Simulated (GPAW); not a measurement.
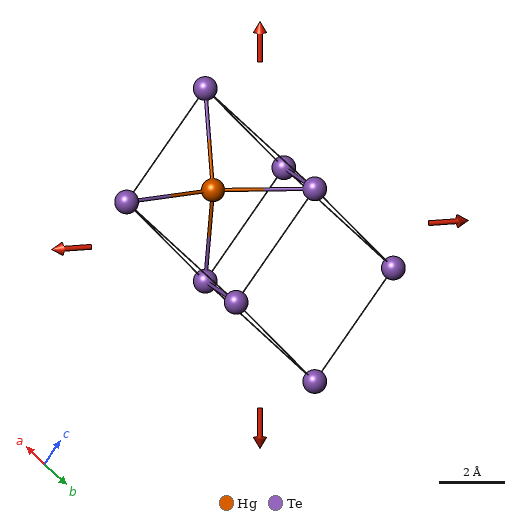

HgTe, space group I-4m2 (No. 119). The run's cell of 2 atoms is drawn unstrained, with atoms on its boundary repeated; the arrows mark the Cartesian directions x and y, along which it is stretched or compressed while the other dimension is held. The atoms keep their fractional positions. The cell is a structure listed in the Materials Project. Other forms of this composition are known.

Alike in all runs: GPAW 26.7.0; functional PBEsol; potentials PAW data sets generated in the run's folder for this functional; cutoff 600 eV; k mesh 8 × 8 × 8 on the run's cell of 2 atoms; occupations fermi-dirac, width 0.05 eV; no spin polarisation; no spin-orbit coupling. Stress is positive in compression, averaged over the directions named.

```tsv
strain (%)	ΔE (meV/atom)	stress along x/y (GPa)	stress across, z (GPa)
−4	-26.6	0.69	-2.23
−2	?	?	?
−1	-12.7	-3.07	-3.17
0	0.0	-4.01	-3.34
+1	16.1	-4.81	-3.46
+2	35.1	-5.46	-3.58
+4	79.6	-6.35	-3.85
```

> How stiff is the crystal along the strain, and what belongs in the row left out?

The slope at zero strain is -88 GPa per unit strain, so the clamped-ion biaxial stiffness at fixed height (C11 + C12 in these axes where the plane is isotropic) is about 88 GPa. The fit puts the stress at −2 % at -1.96 GPa. The run gave -1.98 GPa along, -2.94 GPa across and ΔE = -21.7 meV/atom.

> At which strain does the stress along the strained direction vanish?

Near −3.5 %: the cell as given is stretched along it at this level of theory (-4.0 GPa), so the energy is least there and not at zero.

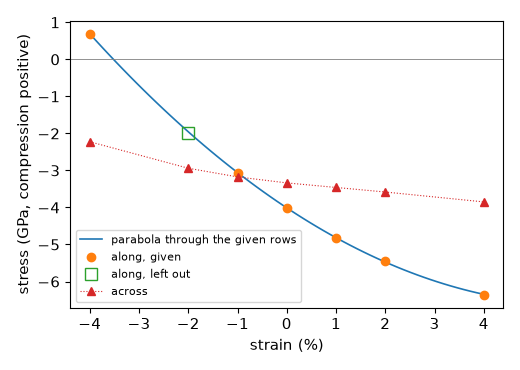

Stress against strain.

Caveat: the density grid can change from cell to cell, which puts small steps into energies and stress; the slope belongs to a cell under 4 GPa of tension, not to the crystal at rest; spin-orbit coupling is left out, which matters for Hg, if less for volumes and forces than for levels.

Cost: 7 timed runs behind this (PBEsol single point; inputs of 2 atoms) needed 34 to 49 s of wall time each (median 45 s), on one thread of Arm Neoverse V2. The hosts were shared with other jobs.
